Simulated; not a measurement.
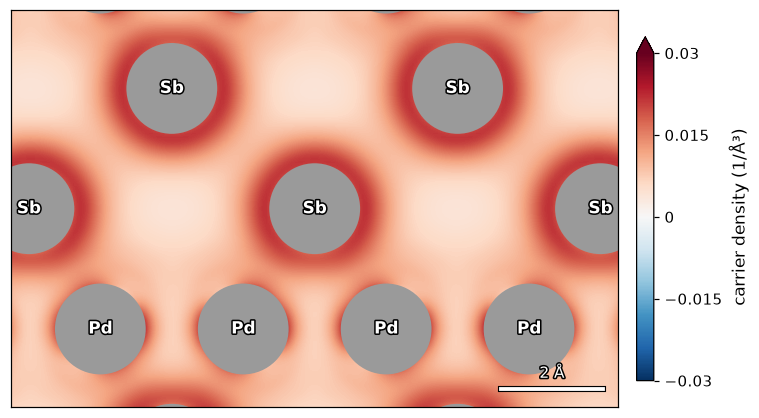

Figure. SbPd. Where the hole sits when 0.1 electron is taken from the 4-atom cell of the calculation (uniform compensating background, atoms fixed); the change of density for each carrier, counted positive where the carrier is: a map on the (110) plane of the conventional cell, with grey discs over the atomic cores. Cores are masked to 0.9 Å (Sb) and 0.9 Å (Pd).

Space group P6_3/mmc; the calculation finds a residual pressure of about 6 GPa at this fixed cell.

The calculation used an electronic-structure code, DFT PBE, scalar-relativistic, plane waves, PAW.

The plotted fields are those of the smooth pseudo-waves, so they aren't physical inside the PAW spheres.

Q: Where does the doped charge go?

A: The hole is spread through the whole cell, and no element is preferred much beyond its share of the volume, though the map shows lobes and thin regions outside the cores.
- Over the whole cell, outside the cores, it is densest 1.0 Å from an antimony nucleus.
- The counter-flow of charge adds up to under 0.1 e for each carrier.
- These are shares of the net change, screening included; the states that take the carrier can be more concentrated.

Run times: 52 s (hole) and 56 s (base cell), on 1 thread of Arm Neoverse N1 (shared host).
